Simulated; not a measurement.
# Molecular dynamics, with input and output: HBr (part 2 of 3)

Continued. System: HBr (16 atoms in the cell). Method: DFT PBEsol, scalar-relativistic, plane waves, PAW, no spin polarisation; cutoff 420 eV, 2×2×2 k-mesh, Fermi–Dirac smearing of 0.05 eV. The structure derives from an entry of the Crystallography Open Database. It belongs to a series of runs on one base structure; here: dynamics (NVT, Nosé–Hoover thermostat) at 200 K, volume × 1.0.

Geometry of the input (Å; fractional positions):
```
-5.5550  5.6400  0.0000
-5.5550  -5.6400  0.0000
5.5550  0.0000  6.0630
H  -0.0000  0.5000  0.0000
H  0.0000  0.0000  0.0000
H  -0.0000  0.5000  0.5000
H  -0.0000  -0.0000  0.5000
H  0.5000  0.5000  0.0000
H  0.5000  -0.0000  0.0000
H  0.5000  0.5000  0.5000
H  0.5000  -0.0000  0.5000
Br 0.2500  0.2500  0.5000
Br 0.2500  0.7500  0.5000
Br 0.2500  0.2500  0.0000
Br 0.2500  0.7500  0.0000
Br 0.7500  0.2500  0.5000
Br 0.7500  0.7500  0.5000
Br 0.7500  0.2500  0.0000
Br 0.7500  0.7500  0.0000
```

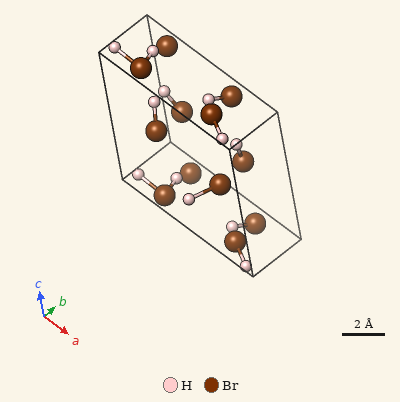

**Figure 1.** The geometry at step 81 of the log (ball-and-stick view of the cell of the calculation, seen slightly off an axis).

### Log, continued
```
md step    40: t =    40.00 fs  T =  2673.0 K  F+E_penalty+E_count = -22011.72867612 eV  E_kin = 5.182702 eV  conserved = -21998.11862384 eV  P_inst = 0.3695 GPa  (8 SCF iters)
SCF 42 converged in 7 iterations: F = -22012.044936 eV  dr2 = 8.50e-8
md step    41: t =    41.00 fs  T =  2760.7 K  F+E_penalty+E_count = -22012.04493627 eV  E_kin = 5.352666 eV  conserved = -21998.08523852 eV  P_inst = 0.1126 GPa  (7 SCF iters)
SCF 43 converged in 8 iterations: F = -22013.042092 eV  dr2 = 1.06e-8
md step    42: t =    42.00 fs  T =  3144.5 K  F+E_penalty+E_count = -22013.04209206 eV  E_kin = 6.096888 eV  conserved = -21998.13853066 eV  P_inst = -0.9016 GPa  (8 SCF iters)
SCF 44 converged in 7 iterations: F = -22013.966105 eV  dr2 = 7.45e-8
md step    43: t =    43.00 fs  T =  3489.2 K  F+E_penalty+E_count = -22013.96610528 eV  E_kin = 6.765176 eV  conserved = -21998.16304868 eV  P_inst = -2.0026 GPa  (7 SCF iters)
SCF 45 converged in 8 iterations: F = -22014.337336 eV  dr2 = 1.96e-8
md step    44: t =    44.00 fs  T =  3555.3 K  F+E_penalty+E_count = -22014.33733577 eV  E_kin = 6.893380 eV  conserved = -21998.15154371 eV  P_inst = -2.5771 GPa  (8 SCF iters)
SCF 46 converged in 7 iterations: F = -22014.245965 eV  dr2 = 8.56e-8
md step    45: t =    45.00 fs  T =  3373.2 K  F+E_penalty+E_count = -22014.24596523 eV  E_kin = 6.540246 eV  conserved = -21998.15424488 eV  P_inst = -2.4439 GPa  (7 SCF iters)
SCF 47 converged in 7 iterations: F = -22013.786477 eV  dr2 = 2.55e-8
md step    46: t =    46.00 fs  T =  3027.8 K  F+E_penalty+E_count = -22013.78647750 eV  E_kin = 5.870615 eV  conserved = -21998.11869371 eV  P_inst = -1.7474 GPa  (7 SCF iters)
SCF 48 converged in 7 iterations: F = -22013.582376 eV  dr2 = 2.15e-8
md step    47: t =    47.00 fs  T =  2829.8 K  F+E_penalty+E_count = -22013.58237626 eV  E_kin = 5.486615 eV  conserved = -21998.07012151 eV  P_inst = -1.0347 GPa  (7 SCF iters)
SCF 49 converged in 8 iterations: F = -22014.249710 eV  dr2 = 2.57e-8
md step    48: t =    48.00 fs  T =  3033.6 K  F+E_penalty+E_count = -22014.24970959 eV  E_kin = 5.881846 eV  conserved = -21998.11119717 eV  P_inst = -0.7745 GPa  (8 SCF iters)
SCF 50 converged in 7 iterations: F = -22015.341950 eV  dr2 = 4.82e-8
md step    49: t =    49.00 fs  T =  3445.5 K  F+E_penalty+E_count = -22015.34195006 eV  E_kin = 6.680392 eV  conserved = -21998.14646006 eV  P_inst = -0.7637 GPa  (7 SCF iters)
SCF 51 converged in 8 iterations: F = -22016.259016 eV  dr2 = 1.68e-8
md step    50: t =    50.00 fs  T =  3739.8 K  F+E_penalty+E_count = -22016.25901570 eV  E_kin = 7.251022 eV  conserved = -21998.20101727 eV  P_inst = -0.5521 GPa  (8 SCF iters)
SCF 52 converged in 7 iterations: F = -22016.303459 eV  dr2 = 3.84e-8
md step    51: t =    51.00 fs  T =  3597.1 K  F+E_penalty+E_count = -22016.30345898 eV  E_kin = 6.974503 eV  conserved = -21998.21772960 eV  P_inst = 0.2441 GPa  (7 SCF iters)
SCF 53 converged in 7 iterations: F = -22015.450612 eV  dr2 = 1.15e-8
md step    52: t =    52.00 fs  T =  3056.8 K  F+E_penalty+E_count = -22015.45061198 eV  E_kin = 5.926783 eV  conserved = -21998.13264867 eV  P_inst = 1.4298 GPa  (7 SCF iters)
SCF 54 converged in 7 iterations: F = -22014.997090 eV  dr2 = 1.97e-8
md step    53: t =    53.00 fs  T =  2727.4 K  F+E_penalty+E_count = -22014.99708973 eV  E_kin = 5.288083 eV  conserved = -21998.07375238 eV  P_inst = 2.1099 GPa  (7 SCF iters)
SCF 55 converged in 7 iterations: F = -22015.724401 eV  dr2 = 7.72e-8
md step    54: t =    54.00 fs  T =  2932.9 K  F+E_penalty+E_count = -22015.72440123 eV  E_kin = 5.686666 eV  conserved = -21998.16457449 eV  P_inst = 1.7754 GPa  (7 SCF iters)
SCF 56 converged in 7 iterations: F = -22016.466250 eV  dr2 = 3.67e-8
md step    55: t =    55.00 fs  T =  3151.0 K  F+E_penalty+E_count = -22016.46625030 eV  E_kin = 6.109442 eV  conserved = -21998.22834956 eV  P_inst = 1.0004 GPa  (7 SCF iters)
SCF 57 converged in 7 iterations: F = -22016.288071 eV  dr2 = 5.14e-8
md step    56: t =    56.00 fs  T =  2944.5 K  F+E_penalty+E_count = -22016.28807129 eV  E_kin = 5.709093 eV  conserved = -21998.19439562 eV  P_inst = 0.3727 GPa  (7 SCF iters)
SCF 58 converged in 7 iterations: F = -22015.628535 eV  dr2 = 2.02e-8
md step    57: t =    57.00 fs  T =  2519.9 K  F+E_penalty+E_count = -22015.62853522 eV  E_kin = 4.885874 eV  conserved = -21998.12899925 eV  P_inst = -0.2183 GPa  (7 SCF iters)
SCF 59 converged in 6 iterations: F = -22015.336850 eV  dr2 = 8.55e-8
md step    58: t =    58.00 fs  T =  2264.5 K  F+E_penalty+E_count = -22015.33685045 eV  E_kin = 4.390726 eV  conserved = -21998.13379115 eV  P_inst = -1.1532 GPa  (6 SCF iters)
SCF 60 converged in 8 iterations: F = -22015.372694 eV  dr2 = 1.34e-8
md step    59: t =    59.00 fs  T =  2172.8 K  F+E_penalty+E_count = -22015.37269384 eV  E_kin = 4.212889 eV  conserved = -21998.16577210 eV  P_inst = -2.3647 GPa  (8 SCF iters)
SCF 61 converged in 8 iterations: F = -22015.293033 eV  dr2 = 5.82e-8
md step    60: t =    60.00 fs  T =  2045.0 K  F+E_penalty+E_count = -22015.29303257 eV  E_kin = 3.964968 eV  conserved = -21998.16389903 eV  P_inst = -3.4795 GPa  (8 SCF iters)
SCF 62 converged in 6 iterations: F = -22015.077997 eV  dr2 = 5.23e-8
md step    61: t =    61.00 fs  T =  1861.6 K  F+E_penalty+E_count = -22015.07799746 eV  E_kin = 3.609401 eV  conserved = -21998.14933094 eV  P_inst = -4.2662 GPa  (6 SCF iters)
SCF 63 converged in 6 iterations: F = -22014.927012 eV  dr2 = 1.92e-8
md step    62: t =    62.00 fs  T =  1716.6 K  F+E_penalty+E_count = -22014.92701170 eV  E_kin = 3.328328 eV  conserved = -21998.13979721 eV  P_inst = -4.6544 GPa  (6 SCF iters)
SCF 64 converged in 5 iterations: F = -22014.984556 eV  dr2 = 7.15e-8
md step    63: t =    63.00 fs  T =  1679.1 K  F+E_penalty+E_count = -22014.98455571 eV  E_kin = 3.255605 eV  conserved = -21998.13991108 eV  P_inst = -4.6276 GPa  (5 SCF iters)
SCF 65 converged in 5 iterations: F = -22015.256983 eV  dr2 = 3.17e-8
md step    64: t =    64.00 fs  T =  1747.4 K  F+E_penalty+E_count = -22015.25698306 eV  E_kin = 3.388077 eV  conserved = -21998.15062031 eV  P_inst = -4.1662 GPa  (5 SCF iters)
SCF 66 converged in 6 iterations: F = -22015.609152 eV  dr2 = 7.11e-9
md step    65: t =    65.00 fs  T =  1852.3 K  F+E_penalty+E_count = -22015.60915182 eV  E_kin = 3.591518 eV  conserved = -21998.16518006 eV  P_inst = -3.2530 GPa  (6 SCF iters)
SCF 67 converged in 6 iterations: F = -22015.888427 eV  dr2 = 7.29e-8
md step    66: t =    66.00 fs  T =  1925.7 K  F+E_penalty+E_count = -22015.88842737 eV  E_kin = 3.733763 eV  conserved = -21998.16242025 eV  P_inst = -1.9518 GPa  (6 SCF iters)
SCF 68 converged in 6 iterations: F = -22016.175259 eV  dr2 = 5.39e-8
md step    67: t =    67.00 fs  T =  2000.4 K  F+E_penalty+E_count = -22016.17525902 eV  E_kin = 3.878479 eV  conserved = -21998.15975606 eV  P_inst = -0.5031 GPa  (6 SCF iters)
SCF 69 converged in 6 iterations: F = -22016.499132 eV  dr2 = 6.58e-8
md step    68: t =    68.00 fs  T =  2071.2 K  F+E_penalty+E_count = -22016.49913235 eV  E_kin = 4.015893 eV  conserved = -21998.19607293 eV  P_inst = 0.8339 GPa  (6 SCF iters)
SCF 70 converged in 7 iterations: F = -22016.502662 eV  dr2 = 1.07e-8
md step    69: t =    69.00 fs  T =  1999.9 K  F+E_penalty+E_count = -22016.50266240 eV  E_kin = 3.877601 eV  conserved = -21998.18747681 eV  P_inst = 1.9474 GPa  (7 SCF iters)
SCF 71 converged in 8 iterations: F = -22016.354479 eV  dr2 = 5.70e-8
md step    70: t =    70.00 fs  T =  1862.6 K  F+E_penalty+E_count = -22016.35447863 eV  E_kin = 3.611461 eV  conserved = -21998.16256330 eV  P_inst = 2.5532 GPa  (8 SCF iters)
SCF 72 converged in 7 iterations: F = -22016.380446 eV  dr2 = 4.94e-8
md step    71: t =    71.00 fs  T =  1793.4 K  F+E_penalty+E_count = -22016.38044559 eV  E_kin = 3.477297 eV  conserved = -21998.18762103 eV  P_inst = 2.4056 GPa  (7 SCF iters)
SCF 73 converged in 7 iterations: F = -22016.367765 eV  dr2 = 2.10e-8
md step    72: t =    72.00 fs  T =  1725.6 K  F+E_penalty+E_count = -22016.36776548 eV  E_kin = 3.345818 eV  conserved = -21998.17677139 eV  P_inst = 1.6283 GPa  (7 SCF iters)
SCF 74 converged in 7 iterations: F = -22016.393719 eV  dr2 = 1.14e-8
md step    73: t =    73.00 fs  T =  1674.6 K  F+E_penalty+E_count = -22016.39371860 eV  E_kin = 3.246834 eV  conserved = -21998.17692343 eV  P_inst = 0.3919 GPa  (7 SCF iters)
SCF 75 converged in 7 iterations: F = -22016.433645 eV  dr2 = 8.38e-8
md step    74: t =    74.00 fs  T =  1628.9 K  F+E_penalty+E_count = -22016.43364529 eV  E_kin = 3.158250 eV  conserved = -21998.18475686 eV  P_inst = -1.0110 GPa  (7 SCF iters)
SCF 76 converged in 7 iterations: F = -22016.353695 eV  dr2 = 2.31e-8
md step    75: t =    75.00 fs  T =  1532.6 K  F+E_penalty+E_count = -22016.35369525 eV  E_kin = 2.971484 eV  conserved = -21998.17671060 eV  P_inst = -2.2408 GPa  (7 SCF iters)
SCF 77 converged in 6 iterations: F = -22016.232422 eV  dr2 = 2.09e-8
md step    76: t =    76.00 fs  T =  1420.4 K  F+E_penalty+E_count = -22016.23242163 eV  E_kin = 2.753998 eV  conserved = -21998.16638558 eV  P_inst = -3.1097 GPa  (6 SCF iters)
SCF 78 converged in 5 iterations: F = -22016.210122 eV  dr2 = 2.88e-8
md step    77: t =    77.00 fs  T =  1360.3 K  F+E_penalty+E_count = -22016.21012230 eV  E_kin = 2.637572 eV  conserved = -21998.16105878 eV  P_inst = -3.5596 GPa  (5 SCF iters)
SCF 79 converged in 5 iterations: F = -22016.363881 eV  dr2 = 1.64e-8
md step    78: t =    78.00 fs  T =  1389.1 K  F+E_penalty+E_count = -22016.36388148 eV  E_kin = 2.693232 eV  conserved = -21998.16171684 eV  P_inst = -3.5930 GPa  (5 SCF iters)
SCF 80 converged in 4 iterations: F = -22016.682152 eV  dr2 = 9.80e-8
md step    79: t =    79.00 fs  T =  1497.5 K  F+E_penalty+E_count = -22016.68215232 eV  E_kin = 2.903535 eV  conserved = -21998.16812322 eV  P_inst = -3.2333 GPa  (4 SCF iters)
SCF 81 converged in 7 iterations: F = -22017.068378 eV  dr2 = 9.79e-8
md step    80: t =    80.00 fs  T =  1634.3 K  F+E_penalty+E_count = -22017.06837842 eV  E_kin = 3.168660 eV  conserved = -21998.17943540 eV  P_inst = -2.5143 GPa  (7 SCF iters)
SCF 82 converged in 5 iterations: F = -22017.363705 eV  dr2 = 1.93e-8
md step    81: t =    81.00 fs  T =  1720.4 K  F+E_penalty+E_count = -22017.36370492 eV  E_kin = 3.335632 eV  conserved = -21998.19014607 eV  P_inst = -1.5007 GPa  (5 SCF iters)
SCF 83 converged in 6 iterations: F = -22017.440921 eV  dr2 = 1.44e-8
md step    82: t =    82.00 fs  T =  1699.1 K  F+E_penalty+E_count = -22017.44092081 eV  E_kin = 3.294396 eV  conserved = -21998.18834957 eV  P_inst = -0.3423 GPa  (6 SCF iters)
SCF 84 converged in 5 iterations: F = -22017.359521 eV  dr2 = 6.91e-8
md step    83: t =    83.00 fs  T =  1603.2 K  F+E_penalty+E_count = -22017.35952059 eV  E_kin = 3.108452 eV  conserved = -21998.17647393 eV  P_inst = 0.6867 GPa  (5 SCF iters)
SCF 85 converged in 6 iterations: F = -22017.312990 eV  dr2 = 2.06e-8
md step    84: t =    84.00 fs  T =  1522.4 K  F+E_penalty+E_count = -22017.31299036 eV  E_kin = 2.951858 eV  conserved = -21998.17628439 eV  P_inst = 1.2857 GPa  (6 SCF iters)
SCF 86 converged in 5 iterations: F = -22017.350769 eV  dr2 = 8.47e-8
md step    85: t =    85.00 fs  T =  1482.9 K  F+E_penalty+E_count = -22017.35076880 eV  E_kin = 2.875118 eV  conserved = -21998.18493552 eV  P_inst = 1.3257 GPa  (5 SCF iters)
SCF 87 converged in 6 iterations: F = -22017.400203 eV  dr2 = 1.18e-8
md step    86: t =    86.00 fs  T =  1455.8 K  F+E_penalty+E_count = -22017.40020252 eV  E_kin = 2.822579 eV  conserved = -21998.18363140 eV  P_inst = 0.8713 GPa  (6 SCF iters)
SCF 88 converged in 7 iterations: F = -22017.460272 eV  dr2 = 4.09e-8
md step    87: t =    87.00 fs  T =  1431.8 K  F+E_penalty+E_count = -22017.46027228 eV  E_kin = 2.776071 eV  conserved = -21998.18901362 eV  P_inst = 0.0733 GPa  (7 SCF iters)
SCF 89 converged in 7 iterations: F = -22017.447392 eV  dr2 = 2.72e-8
md step    88: t =    88.00 fs  T =  1372.4 K  F+E_penalty+E_count = -22017.44739213 eV  E_kin = 2.660873 eV  conserved = -21998.19339104 eV  P_inst = -0.8348 GPa  (7 SCF iters)
SCF 90 converged in 7 iterations: F = -22017.295616 eV  dr2 = 1.15e-8
md step    89: t =    89.00 fs  T =  1252.0 K  F+E_penalty+E_count = -22017.29561578 eV  E_kin = 2.427575 eV  conserved = -21998.18368785 eV  P_inst = -1.6357 GPa  (7 SCF iters)
SCF 91 converged in 8 iterations: F = -22017.124800 eV  dr2 = 8.86e-9
md step    90: t =    90.00 fs  T =  1126.7 K  F+E_penalty+E_count = -22017.12480048 eV  E_kin = 2.184550 eV  conserved = -21998.17380876 eV  P_inst = -2.2321 GPa  (8 SCF iters)
SCF 92 converged in 6 iterations: F = -22017.074855 eV  dr2 = 1.72e-8
md step    91: t =    91.00 fs  T =  1063.4 K  F+E_penalty+E_count = -22017.07485491 eV  E_kin = 2.061879 eV  conserved = -21998.17168111 eV  P_inst = -2.5868 GPa  (6 SCF iters)
SCF 93 converged in 5 iterations: F = -22017.185654 eV  dr2 = 3.52e-8
md step    92: t =    92.00 fs  T =  1082.1 K  F+E_penalty+E_count = -22017.18565407 eV  E_kin = 2.098034 eV  conserved = -21998.17376255 eV  P_inst = -2.6582 GPa  (5 SCF iters)
SCF 94 converged in 5 iterations: F = -22017.433692 eV  dr2 = 2.61e-8
md step    93: t =    93.00 fs  T =  1169.6 K  F+E_penalty+E_count = -22017.43369241 eV  E_kin = 2.267770 eV  conserved = -21998.17660040 eV  P_inst = -2.4090 GPa  (5 SCF iters)
SCF 95 converged in 5 iterations: F = -22017.780203 eV  dr2 = 1.68e-8
md step    94: t =    94.00 fs  T =  1303.7 K  F+E_penalty+E_count = -22017.78020309 eV  E_kin = 2.527725 eV  conserved = -21998.18074351 eV  P_inst = -1.8332 GPa  (5 SCF iters)
SCF 96 converged in 4 iterations: F = -22018.168075 eV  dr2 = 9.12e-8
md step    95: t =    95.00 fs  T =  1452.8 K  F+E_penalty+E_count = -22018.16807516 eV  E_kin = 2.816785 eV  conserved = -21998.18783695 eV  P_inst = -0.9660 GPa  (4 SCF iters)
SCF 97 converged in 5 iterations: F = -22018.513890 eV  dr2 = 2.23e-8
md step    96: t =    96.00 fs  T =  1576.8 K  F+E_penalty+E_count = -22018.51388992 eV  E_kin = 3.057185 eV  conserved = -21998.19213461 eV  P_inst = 0.1117 GPa  (5 SCF iters)
SCF 98 converged in 6 iterations: F = -22018.796104 eV  dr2 = 1.28e-8
md step    97: t =    97.00 fs  T =  1668.3 K  F+E_penalty+E_count = -22018.79610375 eV  E_kin = 3.234657 eV  conserved = -21998.18783892 eV  P_inst = 1.2484 GPa  (6 SCF iters)
SCF 99 converged in 5 iterations: F = -22019.096886 eV  dr2 = 7.49e-8
md step    98: t =    98.00 fs  T =  1756.4 K  F+E_penalty+E_count = -22019.09688626 eV  E_kin = 3.405413 eV  conserved = -21998.20172284 eV  P_inst = 2.2437 GPa  (5 SCF iters)
SCF 100 converged in 7 iterations: F = -22019.255044 eV  dr2 = 4.07e-8
md step    99: t =    99.00 fs  T =  1751.0 K  F+E_penalty+E_count = -22019.25504398 eV  E_kin = 3.394962 eV  conserved = -21998.25012230 eV  P_inst = 3.0022 GPa  (7 SCF iters)
SCF 101 converged in 7 iterations: F = -22018.788016 eV  dr2 = 3.11e-8
md step   100: t =   100.00 fs  T =  1460.2 K  F+E_penalty+E_count = -22018.78801644 eV  E_kin = 2.831121 eV  conserved = -21998.23596106 eV  P_inst = 3.5118 GPa  (7 SCF iters)
SCF 102 converged in 7 iterations: F = -22018.213663 eV  dr2 = 1.97e-8
md step   101: t =   101.00 fs  T =  1171.7 K  F+E_penalty+E_count = -22018.21366271 eV  E_kin = 2.271846 eV  conserved = -21998.12979188 eV  P_inst = 3.3672 GPa  (7 SCF iters)
SCF 103 converged in 6 iterations: F = -22018.752039 eV  dr2 = 5.98e-8
md step   102: t =   102.00 fs  T =  1354.8 K  F+E_penalty+E_count = -22018.75203915 eV  E_kin = 2.626854 eV  conserved = -21998.22603428 eV  P_inst = 2.1018 GPa  (6 SCF iters)
SCF 104 converged in 7 iterations: F = -22019.297346 eV  dr2 = 2.02e-8
md step   103: t =   103.00 fs  T =  1568.4 K  F+E_penalty+E_count = -22019.29734612 eV  E_kin = 3.040973 eV  conserved = -21998.25654531 eV  P_inst = 0.4307 GPa  (7 SCF iters)
SCF 105 converged in 6 iterations: F = -22019.185812 eV  dr2 = 5.46e-8
md step   104: t =   104.00 fs  T =  1475.4 K  F+E_penalty+E_count = -22019.18581195 eV  E_kin = 2.860683 eV  conserved = -21998.22021695 eV  P_inst = -0.9516 GPa  (6 SCF iters)
SCF 106 converged in 6 iterations: F = -22018.804908 eV  dr2 = 4.04e-8
md step   105: t =   105.00 fs  T =  1241.2 K  F+E_penalty+E_count = -22018.80490756 eV  E_kin = 2.406517 eV  conserved = -21998.19961919 eV  P_inst = -1.8926 GPa  (6 SCF iters)
SCF 107 converged in 6 iterations: F = -22018.448678 eV  dr2 = 7.70e-9
md step   106: t =   106.00 fs  T =  1020.3 K  F+E_penalty+E_count = -22018.44867822 eV  E_kin = 1.978226 eV  conserved = -21998.19391726 eV  P_inst = -2.4107 GPa  (6 SCF iters)
SCF 108 converged in 5 iterations: F = -22018.207451 eV  dr2 = 2.77e-8
md step   107: t =   107.00 fs  T =   863.3 K  F+E_penalty+E_count = -22018.20745148 eV  E_kin = 1.673802 eV  conserved = -21998.19300786 eV  P_inst = -2.5538 GPa  (5 SCF iters)
SCF 109 converged in 5 iterations: F = -22018.097719 eV  dr2 = 1.95e-8
md step   108: t =   108.00 fs  T =   778.1 K  F+E_penalty+E_count = -22018.09771918 eV  E_kin = 1.508569 eV  conserved = -21998.19342620 eV  P_inst = -2.3817 GPa  (5 SCF iters)
SCF 110 converged in 5 iterations: F = -22018.114256 eV  dr2 = 1.02e-8
md step   109: t =   109.00 fs  T =   759.0 K  F+E_penalty+E_count = -22018.11425568 eV  E_kin = 1.471547 eV  conserved = -21998.19620723 eV  P_inst = -1.9629 GPa  (5 SCF iters)
SCF 111 converged in 7 iterations: F = -22018.219409 eV  dr2 = 5.18e-8
md step   110: t =   110.00 fs  T =   784.5 K  F+E_penalty+E_count = -22018.21940873 eV  E_kin = 1.521044 eV  conserved = -21998.20164950 eV  P_inst = -1.3645 GPa  (7 SCF iters)
SCF 112 converged in 4 iterations: F = -22018.349477 eV  dr2 = 9.10e-8
md step   111: t =   111.00 fs  T =   824.4 K  F+E_penalty+E_count = -22018.34947689 eV  E_kin = 1.598376 eV  conserved = -21998.20275758 eV  P_inst = -0.6585 GPa  (4 SCF iters)
SCF 113 converged in 5 iterations: F = -22018.511716 eV  dr2 = 3.07e-8
md step   112: t =   112.00 fs  T =   884.4 K  F+E_penalty+E_count = -22018.51171594 eV  E_kin = 1.714812 eV  conserved = -21998.19434522 eV  P_inst = 0.0439 GPa  (5 SCF iters)
SCF 114 converged in 5 iterations: F = -22018.828245 eV  dr2 = 3.69e-8
md step   113: t =   113.00 fs  T =  1017.4 K  F+E_penalty+E_count = -22018.82824537 eV  E_kin = 1.972662 eV  conserved = -21998.19317304 eV  P_inst = 0.6062 GPa  (5 SCF iters)
SCF 115 converged in 7 iterations: F = -22019.305334 eV  dr2 = 2.77e-8
md step   114: t =   114.00 fs  T =  1216.4 K  F+E_penalty+E_count = -22019.30533371 eV  E_kin = 2.358520 eV  conserved = -21998.21432865 eV  P_inst = 0.9980 GPa  (7 SCF iters)
SCF 116 converged in 6 iterations: F = -22019.656200 eV  dr2 = 2.15e-8
md step   115: t =   115.00 fs  T =  1341.0 K  F+E_penalty+E_count = -22019.65619972 eV  E_kin = 2.599984 eV  conserved = -21998.24331182 eV  P_inst = 1.3533 GPa  (6 SCF iters)
SCF 117 converged in 6 iterations: F = -22019.513090 eV  dr2 = 1.26e-8
md step   116: t =   116.00 fs  T =  1216.2 K  F+E_penalty+E_count = -22019.51308998 eV  E_kin = 2.358176 eV  conserved = -21998.26118880 eV  P_inst = 1.7946 GPa  (6 SCF iters)
SCF 118 converged in 6 iterations: F = -22018.783210 eV  dr2 = 9.32e-9
md step   117: t =   117.00 fs  T =   827.3 K  F+E_penalty+E_count = -22018.78321001 eV  E_kin = 1.604000 eV  conserved = -21998.22082993 eV  P_inst = 2.1993 GPa  (6 SCF iters)
SCF 119 converged in 7 iterations: F = -22018.267469 eV  dr2 = 2.06e-8
md step   118: t =   118.00 fs  T =   575.3 K  F+E_penalty+E_count = -22018.26746917 eV  E_kin = 1.115482 eV  conserved = -21998.14957148 eV  P_inst = 2.0514 GPa  (7 SCF iters)
SCF 120 converged in 6 iterations: F = -22018.810715 eV  dr2 = 5.67e-8
md step   119: t =   119.00 fs  T =   789.0 K  F+E_penalty+E_count = -22018.81071523 eV  E_kin = 1.529734 eV  conserved = -21998.23627048 eV  P_inst = 1.0194 GPa  (6 SCF iters)
SCF 121 converged in 7 iterations: F = -22019.352114 eV  dr2 = 1.96e-8
md step   120: t =   120.00 fs  T =  1025.3 K  F+E_penalty+E_count = -22019.35211449 eV  E_kin = 1.987986 eV  conserved = -21998.26365037 eV  P_inst = -0.2253 GPa  (7 SCF iters)
SCF 122 converged in 7 iterations: F = -22019.308462 eV  dr2 = 7.83e-9
md step   121: t =   121.00 fs  T =   986.5 K  F+E_penalty+E_count = -22019.30846233 eV  E_kin = 1.912759 eV  conserved = -21998.23356572 eV  P_inst = -1.0813 GPa  (7 SCF iters)
SCF 123 converged in 5 iterations: F = -22019.000711 eV  dr2 = 8.53e-8
```

Cost: the PBEsol dynamics run behind this (16 atoms in its input) took 2.2 min on 4 threads of Intel Xeon 6975P-C (Granite Rapids), with a peak memory of 0.74 GiB. The command was `dft run input.yaml --threads 4 --pin off --max-ram 5120MiB --backend cpu --events-out ev --progress --plain --runs-dir out`. The host was shared, so the time is rough. The program was a development build.
